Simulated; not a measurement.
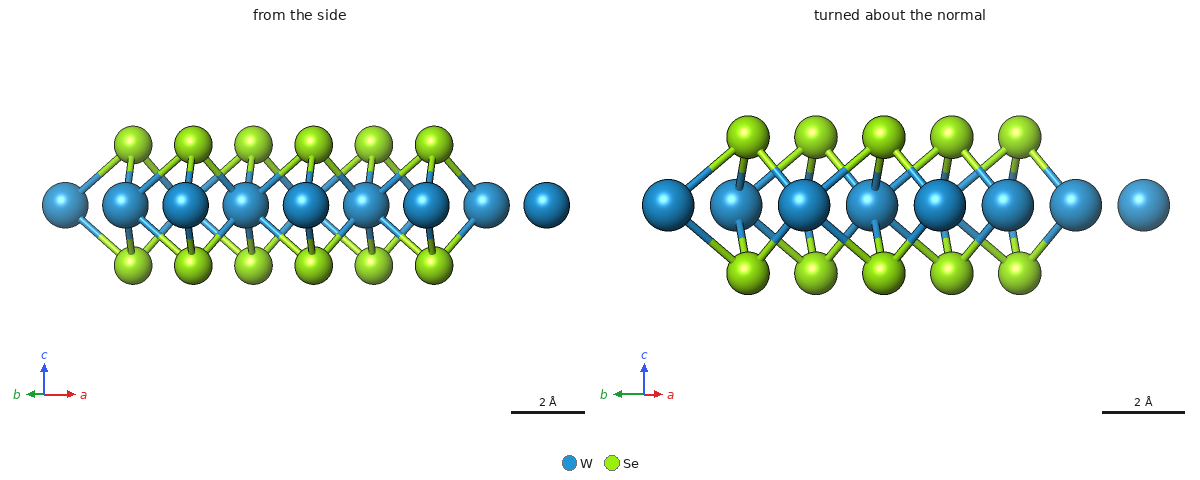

A ball-and-stick picture of a periodic sheet, seen from the side and turned about the normal. The surface normal points up in side views; the vacuum is left out. 3×2 cells are drawn in the plane, with atoms at the edges repeated.

The cell holds 1 W, 2 Se.

### Name the terminations.

The top face ends in Se, the bottom face in Se. The two faces are alike.

### How far does the slab extend along the normal?

About 3.3 Å from the lowest to the highest atom.

### What is the order of the atomic planes, starting from the top?

Three planes: Se / W / Se.

### How are the atoms coordinated and connected?

About every W there are six Se in a distorted trigonal prismatic arrangement at about 2.4 to 2.8 Å. The coordination shell of Se holds three W in a trigonal pyramidal arrangement at about 2.4 to 2.8 Å. Some metal-metal contacts may not be counted. The contacts within bonding distance build WSe2 layers parallel to the surface.

It goes back to a structure listed in the Materials Project. The cell was then strained or its atoms displaced on purpose. The program was used for an electronic-structure calculation on it.

At this level of theory the run's own cell isn't at rest (forces up to 5.0 eV/Å), so its distances can differ from those at equilibrium, the more so the softer the solid.

Time and hardware: the r2SCAN single point behind this (3 atoms in its input) took 2.8 min on one thread of Intel Xeon at 2.5 GHz (Skylake/Cascade Lake), with a peak memory of 1.1 GiB. The command was `dft run input.yaml --threads 1 --pin off --max-ram 2560MiB --backend cpu --events-out ev --progress --plain --runs-dir out`. The host was shared with other jobs. The program was a development build.
